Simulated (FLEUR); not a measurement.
**A series of single points on AgAu3**

System: AgAu3 (Pm-3m, 4 atoms in the cell).
Method: Kohn-Sham DFT of a periodic cell, LDA, all-electron, no spin polarisation (FLEUR MaX-R8.1 (later development tree)).

The 5 runs differ only in the geometry, by an even scaling of the cell at fixed fractional positions. The structure derives from a Materials Project entry.

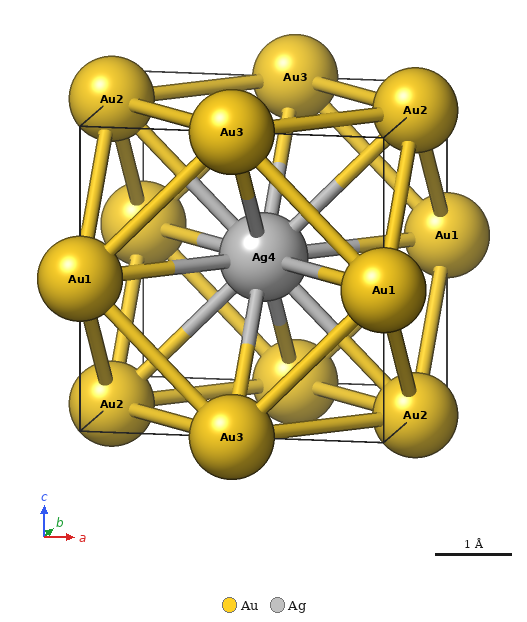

Figure 1. The structure of run 3 (ball-and-stick view of the cell of the calculation, seen slightly off an axis; atoms are numbered from 1 in the order of the input). An atom can appear more than once, as a periodic image.

**Input of run 3**
```
<?xml version="1.0" encoding="UTF-8" standalone="no"?>
<fleurInput fleurInputVersion="0.39">
   <comment>
      AgAu3                                                                                               
   </comment>
   <calculationSetup>
      <cutoffs Kmax="4.32" Gmax="13.4" GmaxXC="13.4" numbands="0"/>
      <scfLoop itmax="60" minDistance="0.00001" maxIterBroyd="15" imix="Anderson" alpha="0.05" precondParam="0.0" spinf="2.0" sdNocoIR="T"/>
      <coreElectrons ctail="T" frcor="F" kcrel="0" coretail_lmax="0"/>
      <xcFunctional name="vwn" relativisticCorrections="F"/>
      <magnetism jspins="1"/>
      <soc l_soc="F" theta="0.0" phi="0.0" spav="F"/>
      <expertModes spex="0" secvar="F"/>
      <geometryOptimization l_f="F" forcealpha="1.0" forcemix="BFGS" epsdisp="0.00001" epsforce="0.00001"/>
      <ldaU l_linMix="F" mixParam="0.05" spinf="1.0"/>
   </calculationSetup>
   <cell>
      <bzIntegration valenceElectrons="76.0" mode="hist" fermiSmearingEnergy="0.00183747">
         <kPointListSelection listName="default-1"/>
         <!-- k-points included here -->
         <xi:include xmlns:xi="http://www.w3.org/2001/XInclude" href="kpts.xml"> </xi:include>
      </bzIntegration>
      <!-- symmetry operations included here -->
      <xi:include xmlns:xi="http://www.w3.org/2001/XInclude" href="sym.xml"> </xi:include>
      <bulkLattice scale="1.0000000000">
         <bravaisMatrix>
            <row-1>    7.7887547971133300     0.0000000000000000     0.0000000000000000</row-1>
            <row-2>    0.0000000000000000     7.7887547971133300     0.0000000000000000</row-2>
            <row-3>    0.0000000000000000     0.0000000000000000     7.7887547971133300</row-3>
         </bravaisMatrix>
      </bulkLattice>
   </cell>
   <atomSpecies>
      <species name="Gold (Au)" element="Au" atomicNumber="79">
         <mtSphere radius="2.27" gridPoints="773" logIncrement="0.017"/>
         <atomicCutoffs lmax="9" lnonsphr="9"/>
         <electronConfig flipSpins="F">
            <coreConfig>(1s1/2) (2s1/2) (2p1/2) (2p3/2) (3s1/2) (3p1/2) (3p3/2) (4s1/2) (3d3/2) (3d5/2) (4p1/2) (4p3/2) (4d3/2) (4d5/2) (4f5/2) (4f7/2)</coreConfig>
            <valenceConfig>(5s1/2) (5p1/2) (5p3/2) (6s1/2) (5d3/2) (5d5/2)</valenceConfig>
            <stateOccupation state="(6s1/2)" spinUp="0.500000" spinDown="0.500000"/>
         </electronConfig>
         <energyParameters s="6" p="6" d="5" f="5"/>
         <lo type="SCLO" l="0" n="5" eDeriv="0"/>
         <lo type="SCLO" l="1" n="5" eDeriv="0"/>
         <lo type="SCLO" l="1" n="5" eDeriv="1"/>
         <lo type="SCLO" l="2" n="5" eDeriv="2"/>
         <lo type="SCLO" l="3" n="5" eDeriv="2"/>
      </species>
      <species name="Silver (Ag)" element="Ag" atomicNumber="47">
         <mtSphere radius="2.66" gridPoints="879" logIncrement="0.015"/>
         <atomicCutoffs lmax="10" lnonsphr="10"/>
         <electronConfig flipSpins="F">
            <coreConfig>(1s1/2) (2s1/2) (2p1/2) (2p3/2) (3s1/2) (3p1/2) (3p3/2) (3d3/2) (3d5/2)</coreConfig>
            <valenceConfig>(4s1/2) (4p1/2) (4p3/2) (5s1/2) (4d3/2) (4d5/2)</valenceConfig>
            <stateOccupation state="(5s1/2)" spinUp="0.500000" spinDown="0.500000"/>
         </electronConfig>
         <energyParameters s="5" p="5" d="4" f="4"/>
         <lo type="SCLO" l="0" n="4" eDeriv="0"/>
         <lo type="SCLO" l="1" n="4" eDeriv="0"/>
         <lo type="SCLO" l="1" n="4" eDeriv="1"/>
         <lo type="SCLO" l="2" n="4" eDeriv="2"/>
         <lo type="SCLO" l="3" n="4" eDeriv="2"/>
      </species>
   </atomSpecies>
   <atomGroups>
      <atomGroup species="Gold (Au)">
         <relPos label="                   1">.0000000000 .0000000000 1.000/2.000</relPos>
         <relPos label="                   2">.0000000000 1.000/2.000 .0000000000</relPos>
         <relPos label="                   3">1.000/2.000 .0000000000 .0000000000</relPos>
         <force calculate="T" relaxXYZ="TTT"/>
      </atomGroup>
      <atomGroup species="Silver (Ag)">
         <relPos label="                   4">1.000/2.000 1.000/2.000 1.000/2.000</relPos>
         <force calculate="T" relaxXYZ="TTT"/>
      </atomGroup>
   </atomGroups>
   <output dos="F" band="F" slice="F">
      <checks vchk="F" cdinf="F"/>
      <bandDOS minEnergy="-.5*Htr" maxEnergy="0.5*Htr" sigma="0.015" storeEVData="T"/>
      <vacuumDOS vacdos="F" integ="F" star="F" nstars="0" locx1="0.0" locy1="0.0" locx2="0.0" locy2="0.0" nstm="0" tworkf="0.0"/>
      <unfoldingBand unfoldBand="F" supercellX="1" supercellY="1" supercellZ="1"/>
      <plotting iplot="0" polar="F">
         <plot TwoD="T" vec1="  1.0  0.0  0.0" vec2="  0.0  1.0  0.0" vec3="  0.0  0.0  1.0" zero="  0.0  0.0  0.0" file="plot"/>
      </plotting>
      <chargeDensitySlicing numkpt="0" minEigenval="0.0" maxEigenval="0.0" nnne="0" pallst="F"/>
      <specialOutput eonly="F"/>
      <moessbauerParams electricFieldGradient="T" isomerShift="T" coreHyperfine="T" valenceHyperfine="T"/>
      <magneticCircularDichroism mcd="F" energyLo="-10.0" energyUp="0.0"/>
   </output>
  <!-- We include the file relax.xml here to enable relaxations (see documentation) -->
  <xi:include xmlns:xi="http://www.w3.org/2001/XInclude" href="relax.xml"> <xi:fallback/> </xi:include>
</fleurInput>
```

Command:
```bash
inpgen -f crystal.txt -profile fastHighL; fleur_MPI
```

Lattice vectors (Å) and fractional positions of run 3:
```
   4.121632    0.000000    0.000000
   0.000000    4.121632    0.000000
   0.000000    0.000000    4.121632
Au  0.000000  0.000000  0.500000
Au  0.000000  0.500000  0.000000
Au  0.500000  0.000000  0.000000
Ag  0.500000  0.500000  0.500000
```

Run 2 has the same physical settings and fractional positions; its lattice vectors (Å) are:
```
   4.065927    0.000000    0.000000
   0.000000    4.065927    0.000000
   0.000000    0.000000    4.065927
```

**Results, with one run withheld**

```csv
run,volume per atom (Å³),"free energy per atom, from the lowest run given (meV)"
1,16.454,0.00
2,16.804,?
3,17.504,37.86
4,18.205,90.42
5,18.555,122.50
```

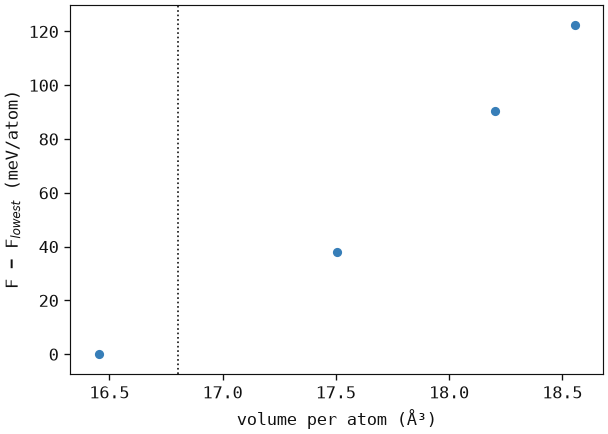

Figure 2. Free energy per atom of the runs given; the dotted line marks run 2.

What should run 2 give?

A quadratic polynomial in V^(−2/3) (the Birch–Murnaghan form), fitted to the 4 runs given, misses them by at most 0.27 meV per atom. With x = V^(−2/3) − 0.14752 Å⁻², it reads F = 47.246 − 11964 x + 7.4615e+05 x² (meV per atom). At run 2 it gives 6.51 meV per atom, and the run itself gives 5.91. The fit has no minimum inside this range. The fit misses that run by 0.60 meV per atom.

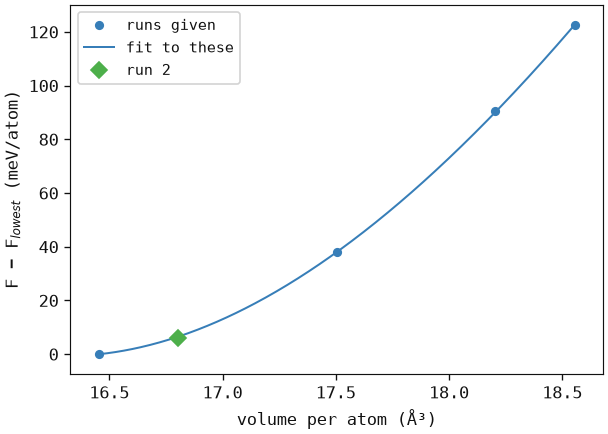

Figure 3. The fit and the withheld run.

**Output (run 2)**
```
Welcome to FLEUR        (www.flapw.de)
      MaX-Release 8.1          (www.max-centre.eu)

 ========== k-point set info ==========
 Selected k-point list: default-1
 k-point list type: mesh
 7 x 7 x 7
 Number of k points: 20

 ------------Calculation Setup---------------------------
 Number of MPI-tasks      :            1
 Number of PE/node        :            1
 Number of OMP-threads    :            1
 Most efficient MPI parallelization for:
           1           2           4           5          10          20
 Additional eigenvalue parallelization possible
 Number of basis functions:          767
 Approximate size of matrices (H+S) per k-point:         0.009 GB
 --------------------------------------------------------

 Iteration:     1   Distance:      16.16000298 me/bohr^3

 Iteration:     2   Distance:      14.38240296 me/bohr^3

 Iteration:     3   Distance:       6.30020965 me/bohr^3

 Iteration:     4   Distance:       2.70050768 me/bohr^3

 Iteration:     5   Distance:       2.00962750 me/bohr^3

 Iteration:     6   Distance:       1.00974380 me/bohr^3

 Iteration:     7   Distance:       0.15386180 me/bohr^3

 Iteration:     8   Distance:       0.20518168 me/bohr^3

 Iteration:     9   Distance:       0.04001271 me/bohr^3

 Iteration:    10   Distance:       0.02206468 me/bohr^3

 Iteration:    11   Distance:       0.00439890 me/bohr^3

 Iteration:    12   Distance:       0.00161350 me/bohr^3

 Iteration:    13   Distance:       0.00093095 me/bohr^3

 Iteration:    14   Distance:       0.00014710 me/bohr^3

 Iteration:    15   Distance:       0.00004404 me/bohr^3

 Iteration:    16   Distance:       0.00003467 me/bohr^3

 Iteration:    17   Distance:       0.00000940 me/bohr^3

 ********************************************************************
 Run finished successfully
 Stop message:
   all done
 ********************************************************************
```

Notes: Spin–orbit coupling is left out, which matters for Au.

Timing: 5 timed runs behind this (LDA equation of state; inputs of 4 atoms) took 1.7 to 2.4 min of wall time each (median 1.9 min), on one thread of Intel Xeon at 2.7 GHz. The hosts were shared with other jobs.
